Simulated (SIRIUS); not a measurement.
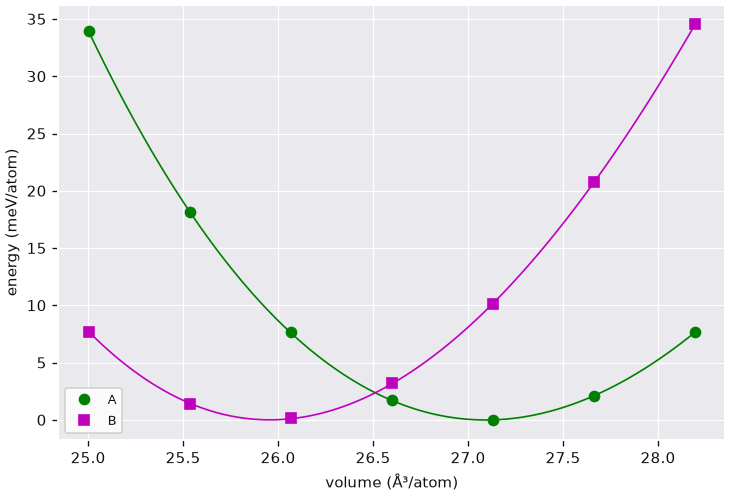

The figure compares two calculations of the energy against volume, each curve from its own zero. The first is for SbAs, space group R3m (No. 160).

The cell holds 2 atoms.

How it was computed, with SIRIUS 7.12.0: all-electron LAPW DFT, no spin polarisation; energies at scaled volumes of the given cell, shape and fractions fixed, counted from the fit's minimum, third-order Birch-Murnaghan fit. Level: PBE.

k mesh 8×8×8; occupations Fermi–Dirac; smearing width 0.05 eV; potentials all electron FP LAPW; program settings basis apw+lo standard, gk cutoff 3.5 1/bohr, pw cutoff 20 1/bohr.

In the second, the level changes from PBE to WC.

### Which of A and B is the second calculation, and what did the change do?

B. The equilibrium volume falls from 27.09 to 25.96 Å³/atom (−4.2 %) and the bulk modulus rises from 58.7 to 66.1 GPa (+13 %).

For both, limits of the calculation: shape and atomic fractions are frozen while scaling, which makes layered, chain and framework solids too stiff.

V0 and the bulk modulus come from third-order Birch–Murnaghan fits.

Wall times with 2 atoms in the input: WC equation of state, 9.3 min on one thread of Arm Neoverse V2; PBE equation of state, 12 min on one thread of Arm Neoverse V1. Each time covers all that its run computed. The hosts were shared with other jobs.
